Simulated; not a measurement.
**Single-point calculation, with input and output: Al₂₃GeN₂₄ (part 1 of 3)**

System: Al₂₃GeN₂₄ (defect cell, 48 atoms in the cell).
Method: DFT PBE, scalar-relativistic, plane waves, PAW, spin-polarised.

The structure derives from a Materials Project entry. Figures and captions count atoms from 1; the log counts them from 0 in places.

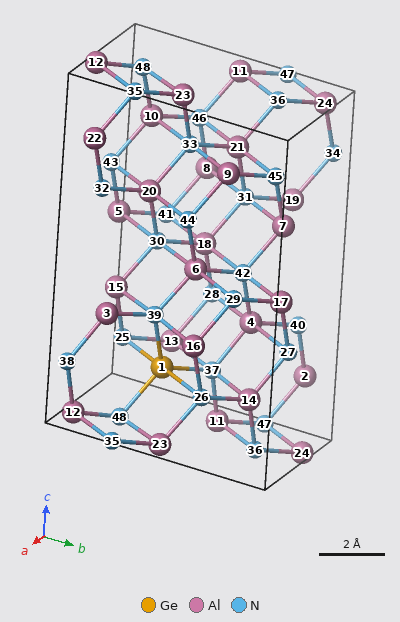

The structure (ball-and-stick view of the cell of the calculation, seen slightly off an axis; atoms are numbered from 1 in the order of the input). An atom can appear more than once, as a periodic image. Near neighbours in the periodic cell (some may lie outside the picture): Ge has 5 N at 2.01 to 2.16 Å; Al has 5 N at 1.89 to 2.12 Å; N has 4 Al at 1.89 to 2.12 Å and 1 Ge at 2.01 to 2.16 Å; N has 5 Al at 1.89 to 2.10 Å.

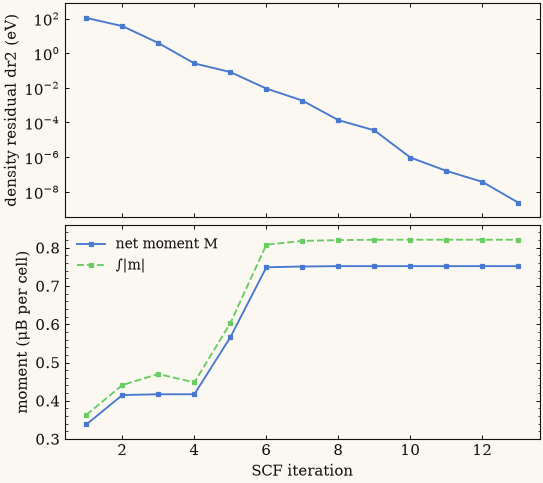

Convergence of the self-consistent field: density residual dr2 and magnetic moment against the SCF iteration. The residual falls at every step. The net moment goes from 0.3 to 0.8 μB per cell.

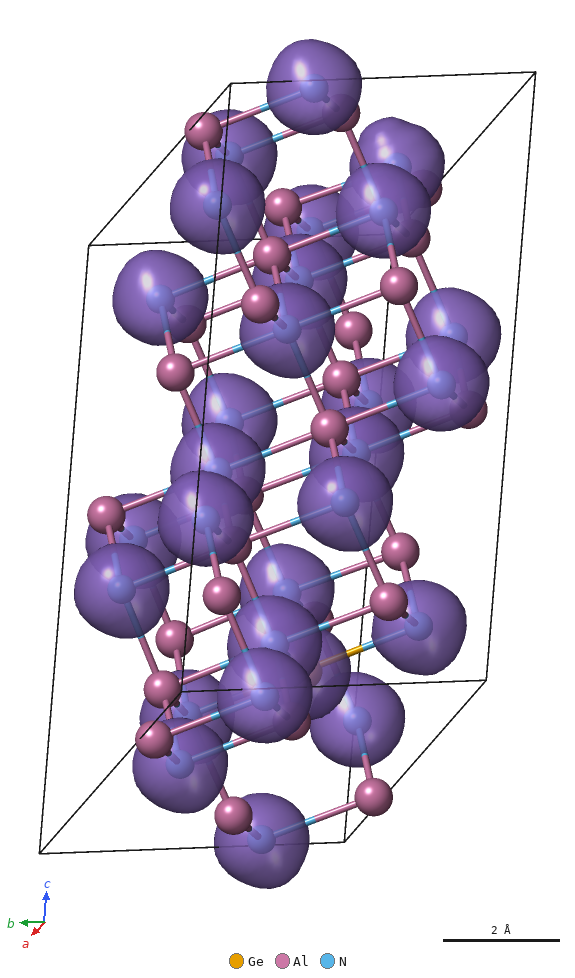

Isosurface of the valence charge density (pseudo) at 0.8 e/Å³ (purple), seen at an oblique angle. Sticks mark near contacts. The outline is the calculation cell. At this value the density breaks into separate islands; it holds about 50 % of the electrons treated as valence (semicore included). It is pinched off along the Al–N (1.89 Å), Ge–N (2.01 Å), Al–N (1.94 Å) and Al–N (2.03 Å) contacts. On the grid the lowest density along these lines, outside the cores, is 0.56 e/Å³ (Al–N, 1.89 Å), 0.61 e/Å³ (Ge–N, 2.01 Å), 0.52 e/Å³ (Al–N, 1.94 Å) and 0.44 e/Å³ (Al–N, 2.03 Å). The fields are those of the smooth PAW valence density.

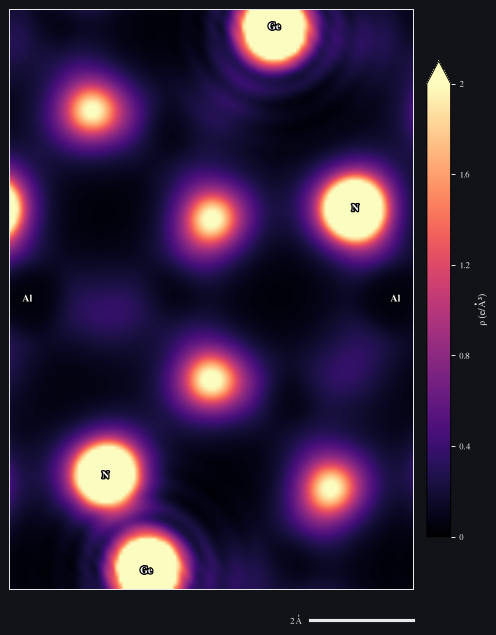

Valence charge density (pseudo) on the (101̄) plane of the calculation cell. The section cuts through Ge, Al and N sites. Al–N (1.91 Å): ρ is about 0.65 e/Å³ halfway. Ge–N (2.01 Å): ρ at the midpoint is about 0.61 e/Å³. Al–N (1.91 Å): ρ is about 0.65 e/Å³ halfway. Away from the nuclei the density in this plane falls to 0.03 e/Å³ at its lowest.

The input and output of the run follow.

**The input**
```yaml
crystal:
  lattice:
    - [-4.968174, 2.868376, 4.187563]
    - [4.968174, -2.868376, 4.187563]
    - [4.968174, 8.605129, -4.187563]
  atoms:
    - { symbol: Ge, position: [0.5413567392, 0.3748137478, 0.166460228], spin: 0.14 }
    - { symbol: Al, position: [0.0416134578, 0.87459024, 0.1664552304] }
    - { symbol: Al, position: [0.8775178245, 0.2078444262, 0.335623363] }
    - { symbol: Al, position: [0.3741989993, 0.7107817339, 0.3352370394] }
    - { symbol: Al, position: [0.208303784, 0.0425545728, 0.5010833563] }
    - { symbol: Al, position: [0.7095145641, 0.543419084, 0.5031602764] }
    - { symbol: Al, position: [0.5411817289, 0.8752544404, 0.6666671837] }
    - { symbol: Al, position: [0.040972706, 0.3750433963, 0.6662419319] }
    - { symbol: Al, position: [0.8736806042, 0.7079210647, 0.8318238666] }
    - { symbol: Al, position: [0.3728165132, 0.2067091315, 0.8297447877] }
    - { symbol: Al, position: [0.2054297795, 0.542000615, -0.0023198163] }
    - { symbol: Al, position: [0.708361328, 0.0386734934, -0.0027122504] }
    - { symbol: Al, position: [0.119788036, 0.2908803854, 0.1664591146] }
    - { symbol: Al, position: [0.6252952466, 0.7963806448, 0.166460425] }
    - { symbol: Al, position: [0.4570894883, 0.1230423004, 0.3354827069] }
    - { symbol: Al, position: [0.9621695508, 0.6281263845, 0.3354844455] }
    - { symbol: Al, position: [0.791601694, 0.9582437201, 0.5005612081] }
    - { symbol: Al, position: [0.292071343, 0.4587196095, 0.5005625558] }
    - { symbol: Al, position: [0.1250044169, 0.7912254701, 0.6664499464] }
    - { symbol: Al, position: [0.625008025, 0.291227952, 0.6664539755] }
    - { symbol: Al, position: [0.4574992307, 0.6241359486, 0.8323462295] }
    - { symbol: Al, position: [0.9579751871, 0.124615924, 0.8323495301] }
    - { symbol: Al, position: [0.7931440142, 0.4590870994, -0.0025754139] }
    - { symbol: Al, position: [0.2880797716, 0.9540260798, -0.0025727172] }
    - { symbol: "N", position: [0.2832739628, 0.1167871377, 0.1664530966] }
    - { symbol: "N", position: [0.7994660544, 0.6329703289, 0.1664471677] }
    - { symbol: "N", position: [0.6254408438, 0.9584955415, 0.3341723136] }
    - { symbol: "N", position: [0.1254530879, 0.4585154475, 0.3341712784] }
    - { symbol: "N", position: [0.9576738602, 0.7921385844, 0.5008526478] }
    - { symbol: "N", position: [0.4584946033, 0.2929618291, 0.5008529045] }
    - { symbol: "N", position: [0.2911661799, 0.6250868585, 0.6664581698] }
    - { symbol: "N", position: [0.7911679483, 0.1250823807, 0.6664586557] }
    - { symbol: "N", position: [0.6232830352, 0.4577421071, 0.8320606276] }
    - { symbol: "N", position: [0.1240938162, 0.9585565886, 0.832054092] }
    - { symbol: "N", position: [0.9577438014, 0.2907952085, -0.001260012] }
    - { symbol: "N", position: [0.4577275606, 0.7907665397, -0.0012622408] }
    - { symbol: "N", position: [0.3663302587, 0.5498975844, 0.166458901], spin: 0.06 }
    - { symbol: "N", position: [0.8728227253, 0.0434240849, 0.1664540784] }
    - { symbol: "N", position: [0.7158189113, 0.3755145671, 0.3415609849], spin: 0.06 }
    - { symbol: "N", position: [0.2086260227, 0.8769035622, 0.3357402617] }
    - { symbol: "N", position: [0.0430909096, 0.2078679822, 0.5011721841] }
    - { symbol: "N", position: [0.5417331943, 0.7084478507, 0.5003797678] }
    - { symbol: "N", position: [0.3744239674, 0.0404503348, 0.665081777] }
    - { symbol: "N", position: [0.8757960636, 0.5418215722, 0.6678246096] }
    - { symbol: "N", position: [0.7083766304, 0.8731421494, 0.8317390482] }
    - { symbol: "N", position: [0.2078140107, 0.3745198539, 0.8325331242] }
    - { symbol: "N", position: [0.0393442032, 0.7076134155, -0.0028324386] }
    - { symbol: "N", position: [0.5407166254, 0.2003876402, -0.0086639301], spin: 0.06 }
magnetization:
  spin_polarized: true
basis:
  ecutwfc: 420
  fft_grid_basis: typed
kpoints:
  mp_grid: { grid: [2, 2, 2] }
hamiltonian:
  xc: pbe
  pseudopotentials: { kind: paw }
scf:
  occupations: { method: gaussian, width: 0.05 }
output:
  forces: true
  stress: false
  eigenvalues: true
  bader: true
  write_density: true
  volumetric_format: npy
  populations: true
```

Command:
```bash
dft run input.yaml --threads 4 --pin off --max-ram 10240MiB --backend cpu --events-out ev --progress --plain --runs-dir out
```

**Output**
```
Warning: at least one further symmetry operation maps every atom of the structure, as the run holds it, onto an atom to within 2.47e-5 (fractional), and is not used: no operation is sought that the atoms, as the run holds them, miss by more than 2.00e-5, twice crystal.symmetry.tolerance (1.0e-5). The run uses 1 unitary operations. The run imposes no operation that its atoms and lattice do not hold. Figures that only the operations left out would make equal are not made equal, and some can differ by far more than the structure misses those operations by: interpolated phonon frequencies and what the tetrahedron methods give by atom among them (crystal.symmetry.tolerance lists what is known). If the more symmetric structure is meant (of a frozen-density pass: in the run whose state it reads), write the positions to more decimals or symmetrise them. If the atoms are displaced on purpose, the operation is rightly left out
Engine: dft, x86_64-unknown-linux-gnu
Pseudopotentials: kind: paw
Pseudopotential: Ge, paw, valence charge 14, recommended cutoff 420 eV (normal), Ge.paw
Pseudopotential: Al, paw, valence charge 3, recommended cutoff 420 eV (normal), Al.paw
Pseudopotential: N, paw, valence charge 5, recommended cutoff 420 eV (normal), N.paw
Functional definition: PBE
  parameter kappa = 0.804
  parameter beta = 0.06672455060314922
  exchange = pbe_x(kappa = kappa, mu = beta*pi^2/3)
  correlation = pbe_c(beta = beta)
Crystal: 48 atoms, lattice volume = 477.402 Å³
Basis set: ecut = 420 eV, 9295 PW (Γ), exchange–correlation on 96×96×150 points (8 copies of the dense FFT grid, shifted against one another)
Bands: 150, of which v1, the nominal top of the filled ones, is band 102 counted from 1 (101 counted from 0)
Symmetry: 1 space group operations
Space group: P1 (ITA 1), of the structure as read, at distance tolerance 7.8e-5 Å
Magnetic group: BNS 1.1 (UNI 1), of the structure as read, at distance tolerance 7.8e-5 Å
k-points: 8
Non-local potential: Ge, projectors of the file, l = 0: 2, l = 1: 2, l = 2: 3, l = 3: 1
Non-local potential: Al, projectors of the file, l = 0: 2, l = 1: 2, l = 2: 1
Non-local potential: N, projectors of the file, l = 0: 2, l = 1: 2, l = 2: 1
PAW form: soft (Blöchl's): semilocal exchange-correlation on the pseudo side does not see the compensation charge
PAW one-centre angular grid: Ge, 590 points (default); XC on 64 Gauss nodes
PAW one-centre angular grid: Al, 110 points (default); XC on 64 Gauss nodes
PAW one-centre angular grid: N, 110 points (default); XC on 64 Gauss nodes
Initial density: superposition of atomic densities (chi_scale 0.1, normalization cell, long waves kept (reshape's long-wave potential 0.03 eV rms))
Starting moments: Σ|m| = 0.32 μB on 4 of 48 sites
Initial wavefunctions: pseudopotential atomic-orbital guess
Functional: x = pbe(κ = 0.804, μ = 0.2195149727645171), c = pbe(β = 0.06672455060314922)
```

Timing: the run behind this (48 atoms in its input) took 2.4 min on 4 threads of AMD EPYC 9R45 (Zen 5), with a peak memory of 2.2 GiB. The host was shared, and the program was a development build.
